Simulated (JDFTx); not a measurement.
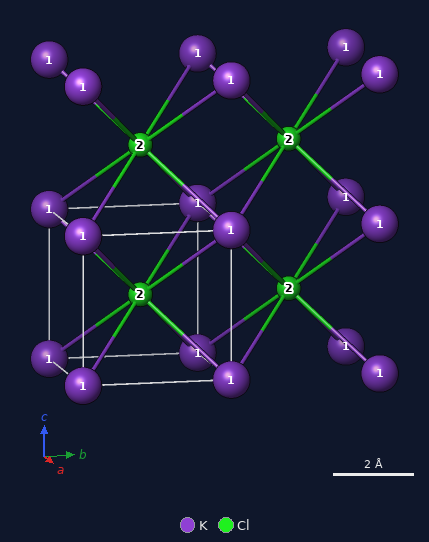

**Figure 1.** The structure as given in the input (ball-and-stick view of the cell of the calculation, repeated 1 × 2 × 2, seen slightly off an axis; atoms are numbered from 1 in the order of the input). An atom can appear more than once, as a periodic image. Near neighbours in the periodic cell (some may lie outside the picture): K has 8 Cl at 3.32 Å; Cl has 8 K at 3.32 Å.

**Run report: KCl, density-of-states run**

- system: KCl (Pm-3m, 2 atoms in the cell)
- method: Kohn-Sham DFT of a periodic cell, LDA, PseudoDojo-SR-LDA-0.4.1-standard, no spin polarisation (JDFTx 1.7.0 (patched build))

The structure derives from a Materials Project entry.

### What the program printed
```
*************** JDFTx 1.7.0 (patched build) ***************

Input parsed successfully to the following command list (including defaults):

basis kpoint-dependent
converge-empty-states yes
coords-type Lattice
core-overlap-check vector
coulomb-interaction Periodic
davidson-band-ratio 1.1
density-of-states Etol 1.000000e-06 Esigma 2.000000e-03 \
		Complete \
	Total \
	OrthoOrbital K 1   s \
	OrthoOrbital K 1   2 \
	OrthoOrbital K 1   p \
	OrthoOrbital Cl 1   s \
	OrthoOrbital Cl 1   p
dump End Forces BandEigs EigStats Ecomponents DOS Stress Kpoints
dump-name run.$VAR
elec-cutoff 36 288
elec-eigen-algo Davidson
elec-ex-corr lda-PW
elec-n-bands 14 1
elec-smearing Fermi 0.00367493
electronic-minimize  \
	dirUpdateScheme      FletcherReeves \
	linminMethod         DirUpdateRecommended \
	nIterations          30 \
	history              15 \
	knormThreshold       0 \
	maxThreshold         no \
	energyDiffThreshold  1e-07 \
	nEnergyDiff          2 \
	convergeAll          no \
	alphaTstart          1 \
	alphaTmin            1e-10 \
	updateTestStepSize   yes \
	alphaTreduceFactor   0.1 \
	alphaTincreaseFactor 3 \
	nAlphaAdjustMax      3 \
	wolfeEnergy          0.0001 \
	wolfeGradient        0.9 \
	abortOnFailedStep    no \
	fdTest               no
electronic-scf  \
	nIterations	100 \
	energyDiffThreshold	1e-08 \
	residualThreshold	1e-07 \
	mixFraction	0.5 \
	qMetric	0.8 \
	history	10 \
	nEigSteps	2 \
	eigDiffThreshold	1e-08 \
	mixedVariable	Density \
	qKerker	0.8 \
	qKappa	-1 \
	verbose	no \
	mixFractionMag	1.5
exchange-regularization WignerSeitzTruncated
fluid None
fluid-ex-corr lda-TF lda-PZ
fluid-gummel-loop 10 1.000000e-05
fluid-minimize  \
	dirUpdateScheme      PolakRibiere \
	linminMethod         DirUpdateRecommended \
	nIterations          100 \
	history              15 \
	knormThreshold       0 \
	maxThreshold         no \
	energyDiffThreshold  0 \
	nEnergyDiff          2 \
	convergeAll          no \
	alphaTstart          1 \
	alphaTmin            1e-10 \
	updateTestStepSize   yes \
	alphaTreduceFactor   0.1 \
	alphaTincreaseFactor 3 \
	nAlphaAdjustMax      3 \
	wolfeEnergy          0.0001 \
	wolfeGradient        0.9 \
	abortOnFailedStep    no \
	fdTest               no
fluid-solvent H2O 55.338 ScalarEOS \
	epsBulk 78.4 \
	pMol 0.92466 \
	epsInf 1.77 \
	Pvap 1.06736e-10 \
	sigmaBulk 4.62e-05 \
	Rvdw 2.61727 \
	Res 1.42 \
	tauNuc 343133 \
	poleEl 15 7 1
forces-output-coords Cartesian
ion K   0.000000000000000   0.000000000000000   0.000000000000000 1
ion Cl   0.500000000000000   0.500000000000000   0.500000000000000 1
ion-species pseudo/K.upf
ion-species pseudo/Cl.upf
ion-width 0
ionic-minimize  \
	dirUpdateScheme      L-BFGS \
	linminMethod         DirUpdateRecommended \
	nIterations          0 \
	history              15 \
	knormThreshold       0.0001 \
	maxThreshold         no \
	energyDiffThreshold  1e-06 \
	nEnergyDiff          2 \
	convergeAll          no \
	alphaTstart          1 \
	alphaTmin            1e-10 \
	updateTestStepSize   yes \
	alphaTreduceFactor   0.1 \
	alphaTincreaseFactor 3 \
	nAlphaAdjustMax      3 \
	wolfeEnergy          0.0001 \
	wolfeGradient        0.9 \
	abortOnFailedStep    no \
	fdTest               no
kpoint   0.000000000000   0.000000000000   0.000000000000  1.00000000000000
kpoint-folding 7 7 7
latt-move-scale 1 1 1
latt-scale 1 1 1
lattice  \
	   7.255028978800000    0.000000000000000    0.000000000000000  \
	   0.000000000000000    7.255028978800000    0.000000000000000  \
	   0.000000000000000    0.000000000000000    7.255028978800000
lattice-minimize  \
	dirUpdateScheme      L-BFGS \
	linminMethod         DirUpdateRecommended \
	nIterations          0 \
	history              15 \
	knormThreshold       0 \
	maxThreshold         no \
	energyDiffThreshold  1e-06 \
	nEnergyDiff          2 \
	convergeAll          no \
	alphaTstart          1 \
	alphaTmin            1e-10 \
	updateTestStepSize   yes \
	alphaTreduceFactor   0.1 \
	alphaTincreaseFactor 3 \
	nAlphaAdjustMax      3 \
	wolfeEnergy          0.0001 \
	wolfeGradient        0.9 \
	abortOnFailedStep    no \
	fdTest               no
lcao-params -1 1e-06 0.00367493
pcm-variant GLSSA13
perturb-minimize  \
	nIterations            0 \
	algorithm              MINRES \
	residualTol            0.0001 \
	residualDiffThreshold  0.0001 \
	CGBypass               no \
	recomputeResidual      no
spintype no-spin
subspace-rotation-factor 1 yes
symmetries automatic
symmetry-threshold 0.0001

---------- Setting up symmetries ----------

Found 48 point-group symmetries of the bravais lattice
Found 48 space-group symmetries with basis
Applied RMS atom displacement 0 bohrs to make symmetries exact.

---------- Initializing the Grid ----------
R =
[      7.25503            0            0  ]
[            0      7.25503            0  ]
[            0            0      7.25503  ]
unit cell volume = 381.872
G =
[   0.866046          0          0  ]
[          0   0.866046          0  ]
[          0          0   0.866046  ]
Minimum fftbox size, Smin = [  56  56  56  ]
Chosen fftbox size, S = [  56  56  56  ]

---------- Initializing tighter grid for wavefunction operations ----------
R =
[      7.25503            0            0  ]
[            0      7.25503            0  ]
[            0            0      7.25503  ]
unit cell volume = 381.872
G =
[   0.866046          0          0  ]
[          0   0.866046          0  ]
[          0          0   0.866046  ]
Minimum fftbox size, Smin = [  40  40  40  ]
Chosen fftbox size, S = [  40  40  40  ]

---------- Exchange Correlation functional ----------
Initalized Slater LDA exchange.
Initalized Perdew-Wang LDA correlation.

---------- Setting up pseudopotentials ----------
Width of ionic core gaussian charges (only for fluid interactions / plotting) set to 0

Reading pseudopotential file 'pseudo/K.upf':
  'K' pseudopotential, 'SLA  PW   NOGX NOGC' functional
  Generated using ONCVPSP code by D. R. Hamann
  9 valence electrons, 3 orbitals, 6 projectors, 1001 radial grid points, with lMax = 2
    3S    l: 0   occupation:  2.0   eigenvalue: -1.292907
    3P    l: 1   occupation:  6.0   eigenvalue: -0.692317
    4S    l: 0   occupation:  1.0   eigenvalue: -0.089219
  WARNING: large normalization error in atomic orbital 2s (integral: 0.983987).
  Core radius for overlap checks: 1.56 bohrs.

Reading pseudopotential file 'pseudo/Cl.upf':
  'Cl' pseudopotential, 'SLA  PW   NOGX NOGC' functional
  Generated using ONCVPSP code by D. R. Hamann
  7 valence electrons, 2 orbitals, 6 projectors, 1001 radial grid points, with lMax = 2
    3S    l: 0   occupation:  2.0   eigenvalue: -0.760433
    3P    l: 1   occupation:  5.0   eigenvalue: -0.319777
  Core radius for overlap checks: 1.71 bohrs.

Initialized 2 species with 2 total atoms.

Folded 1 k-points by 7x7x7 to 343 k-points.

---------- Setting up k-points, bands, fillings ----------
Reduced to 20 k-points under symmetry.
Computing the number of bands and number of electrons
Calculating initial fillings.
nElectrons:  16.000000   nBands: 14   nStates: 20

----- Setting up reduced wavefunction bases (one per k-point) -----
average nbasis = 3937.752 , ideal nbasis = 3939.719

----- Initializing Supercell corresponding to k-point mesh -----
Lattice vector linear combinations in supercell:
[   7   0   0  ]
[   0   7   0  ]
[   0   0   7  ]
Supercell lattice vectors:
[  50.7852  0  0  ]
[  0  50.7852  0  ]
[  0  0  50.7852  ]

---------- Setting up ewald sum ----------
Optimum gaussian width for ewald sums = 2.578562 bohr.
Real space sum over 1331 unit cells with max indices [  5  5  5  ]
Reciprocal space sum over 2197 terms with max indices [  6  6  6  ]

---------- Allocating electronic variables ----------
Initializing wave functions:  linear combination of atomic orbitals
Note: number of bands (14) exceeds available atomic orbitals (9)
K pseudo-atom occupations:   s ( 2 1 )  p ( 6 )
Cl pseudo-atom occupations:   s ( 2 )  p ( 5 )
	FillingsUpdate:  mu: +0.209427583  nElectrons: 16.000000
LCAOMinimize: Iter:   0  F: -43.6183858230420540  |grad|_K:  3.363e-03  alpha:  1.000e+00
	FillingsUpdate:  mu: +0.185432087  nElectrons: 16.000000
LCAOMinimize: Iter:   1  F: -43.6337746030402940  |grad|_K:  1.415e-04  alpha:  6.014e-01  linmin: -3.076e-01  cgtest:  8.235e-01
LCAOMinimize: Encountered beta<0, resetting CG.
[... 4 lines of inner loops ...]
LCAOMinimize: Encountered beta<0, resetting CG.
	FillingsUpdate:  mu: +0.184471162  nElectrons: 16.000000
LCAOMinimize: Iter:   4  F: -43.6337987791436461  |grad|_K:  2.244e-07  alpha:  6.973e-01  linmin:  1.568e-05  cgtest: -1.255e-04
LCAOMinimize: Converged (|Delta F|<1.000000e-06 for 2 iters).

-------- Electronic minimization -----------
Will mix electronic density at each iteration.
	FillingsUpdate:  mu: +0.184471162  nElectrons: 16.000000
	FillingsUpdate:  mu: +0.176123356  nElectrons: 16.000000
SCF: Cycle:  0   F: -43.648593039868096   dF: -1.479e-02   |Residual|: 8.119e-02   |deigs|: 2.159e-01
	FillingsUpdate:  mu: +0.162632489  nElectrons: 16.000000
SCF: Cycle:  1   F: -43.661029826046317   dF: -1.244e-02   |Residual|: 1.720e-02   |deigs|: 2.080e-02
	FillingsUpdate:  mu: +0.158362067  nElectrons: 16.000000
SCF: Cycle:  2   F: -43.662126764971752   dF: -1.097e-03   |Residual|: 5.666e-03   |deigs|: 6.943e-03
	FillingsUpdate:  mu: +0.157750893  nElectrons: 16.000000
SCF: Cycle:  3   F: -43.662218590058309   dF: -9.183e-05   |Residual|: 1.480e-03   |deigs|: 2.839e-03
	FillingsUpdate:  mu: +0.157550562  nElectrons: 16.000000
SCF: Cycle:  4   F: -43.662238586124694   dF: -2.000e-05   |Residual|: 9.612e-04   |deigs|: 1.194e-03
	FillingsUpdate:  mu: +0.157642406  nElectrons: 16.000000
SCF: Cycle:  5   F: -43.662241997924852   dF: -3.412e-06   |Residual|: 1.172e-04   |deigs|: 6.499e-04
	FillingsUpdate:  mu: +0.157625514  nElectrons: 16.000000
SCF: Cycle:  6   F: -43.662243267405735   dF: -1.269e-06   |Residual|: 5.961e-05   |deigs|: 4.695e-04
	FillingsUpdate:  mu: +0.157637798  nElectrons: 16.000000
SCF: Cycle:  7   F: -43.662243891195310   dF: -6.238e-07   |Residual|: 2.212e-05   |deigs|: 5.665e-04
	FillingsUpdate:  mu: +0.157640462  nElectrons: 16.000000
SCF: Cycle:  8   F: -43.662244092965175   dF: -2.018e-07   |Residual|: 2.293e-05   |deigs|: 3.930e-04
	FillingsUpdate:  mu: +0.157645191  nElectrons: 16.000000
SCF: Cycle:  9   F: -43.662244224780380   dF: -1.318e-07   |Residual|: 1.066e-05   |deigs|: 1.393e-03
	FillingsUpdate:  mu: +0.157649398  nElectrons: 16.000000
SCF: Cycle: 10   F: -43.662244255331714   dF: -3.055e-08   |Residual|: 1.106e-05   |deigs|: 6.125e-04
	FillingsUpdate:  mu: +0.157648071  nElectrons: 16.000000
SCF: Cycle: 11   F: -43.662244276643051   dF: -2.131e-08   |Residual|: 2.903e-06   |deigs|: 7.350e-04
	FillingsUpdate:  mu: +0.157648035  nElectrons: 16.000000
SCF: Cycle: 12   F: -43.662244280784797   dF: -4.142e-09   |Residual|: 4.412e-06   |deigs|: 2.500e-04
	FillingsUpdate:  mu: +0.157648449  nElectrons: 16.000000
SCF: Cycle: 13   F: -43.662244283721513   dF: -2.937e-09   |Residual|: 4.542e-06   |deigs|: 2.950e-04
SCF: Converged (|Delta E|<1.000000e-08 for 2 iters).

Setting wave functions to eigenvectors of Hamiltonian
Converging empty states (this may take a while):
EmptyStates: None of the convergence criteria satisfied.
|deigs|: 6.244e-04

# Stress tensor in Cartesian coordinates [Eh/a0^3]:
[  0.000107678            0            0  ]
[            0  0.000107678            0  ]
[            0            0  0.000107678  ]

# Ionic positions in lattice coordinates:
ion K   0.000000000000000   0.000000000000000   0.000000000000000 1
ion Cl   0.500000000000000   0.500000000000000   0.500000000000000 1

# Forces in Cartesian coordinates:
force K  -0.000000000000000  -0.000000000000000  -0.000000000000000 1
force Cl  -0.000000000000000   0.000000000000000  -0.000000000000000 1

# Energy components:
   Eewald =      -32.3839233398717639
       EH =        8.7184204198010171
     Eloc =      -34.4556072917407548
      Enl =        6.5476841257846292
      Exc =      -10.6968068863664190
 Exc_core =        2.7984839345363604
       KE =       15.8095047541375902
-------------------------------------
     Etot =      -43.6622442837193319
       TS =        0.0000000000021834
-------------------------------------
        F =      -43.6622442837215132

IonicMinimize: Iter:   0  F: -43.662244283721513  |grad|_K:       -nan
IonicMinimize: None of the convergence criteria satisfied after 0 iterations.

#--- Lowdin population analysis ---
# oxidation-state K +0.731
# oxidation-state Cl -0.664

Dumping 'run.eigStats' ...
	eMin: -0.948047 at state 0 ( [ +0.000000 +0.000000 +0.000000 ] spin 0 )
	HOMO: +0.069961 at state 9 ( [ +0.000000 +0.428571 +0.428571 ] spin 0 )
	mu  : +0.157650
	LUMO: +0.231174 at state 0 ( [ +0.000000 +0.000000 +0.000000 ] spin 0 )
	eMax: +0.466062 at state 4 ( [ +0.000000 +0.142857 +0.142857 ] spin 0 )
	HOMO-LUMO gap: +0.161213
	Optical gap  : +0.168145 at state 0 ( [ +0.000000 +0.000000 +0.000000 ] spin 0 )

WARNING: weighted densities of states are not symmetrized: those that the symmetries change (such as of
a px orbital, of one of several like atoms, of a slice or a sphere) need 'symmetries none'.
WARNING: the last solve of the electrons (or of bands or displaced states from it) ended unconverged.
Done!
```

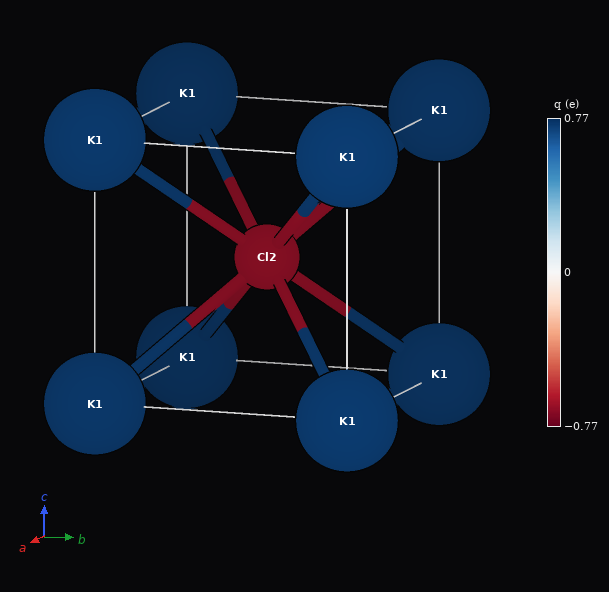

**Figure 2.** Löwdin charges, as the colour of each atom (ball-and-stick view of the cell of the calculation, seen slightly off an axis; atoms are numbered from 1 in the order of the input). By element: K +0.73 and Cl −0.66 e.

This output came from the following input.

### Input file
```
include KCl.lattice
coords-type Lattice
include KCl.ionpos

ion-species pseudo/K.upf
ion-species pseudo/Cl.upf
elec-cutoff 36 288
elec-ex-corr lda-PW
kpoint-folding 7 7 7
elec-smearing Fermi 0.0036749322
elec-n-bands 14
electronic-SCF nIterations 100 energyDiffThreshold 1e-08
electronic-minimize nIterations 30 energyDiffThreshold 1e-7
converge-empty-states yes
forces-output-coords Cartesian
density-of-states Esigma 0.002 \
  Total \
  OrthoOrbital K 1 1s \
  OrthoOrbital K 1 2s \
  OrthoOrbital K 1 p \
  OrthoOrbital Cl 1 s \
  OrthoOrbital Cl 1 p

dump-name run.$VAR
dump End Ecomponents EigStats BandEigs Kpoints Forces Stress DOS
```

### File KCl.lattice
```
lattice \
    7.2550289788     0.0000000000     0.0000000000 \
    0.0000000000     7.2550289788     0.0000000000 \
    0.0000000000     0.0000000000     7.2550289788
```

### File KCl.ionpos
```
ion K      0.0000000000     0.0000000000     0.0000000000 1
ion Cl     0.5000000000     0.5000000000     0.5000000000 1
```

Launch command:
```bash
jdftx -c 1 -i KCl.in -o KCl.out
```

### Key numbers

- outcome: converged
- space group (tolerance 0.01 Å): Pm-3m (221)
- electrons treated: 16
- free energy: −1188.1102 eV
- gap on the k-point mesh: 4.39 eV
- pressure: −3.17 GPa
- largest force (length of the vector): under 0.001 eV/Å
- hardware: 1 thread of AMD EPYC (Zen 5), 32 GiB of memory available, shared host
- wall time: 24 s
- peak memory: 0.11 GiB

### Notes

Notes on the run: WARNING: large normalization error in atomic orbital 2s (integral: 0.983987); WARNING: the last solve of the electrons (or of bands or displaced states from it) ended unconverged.
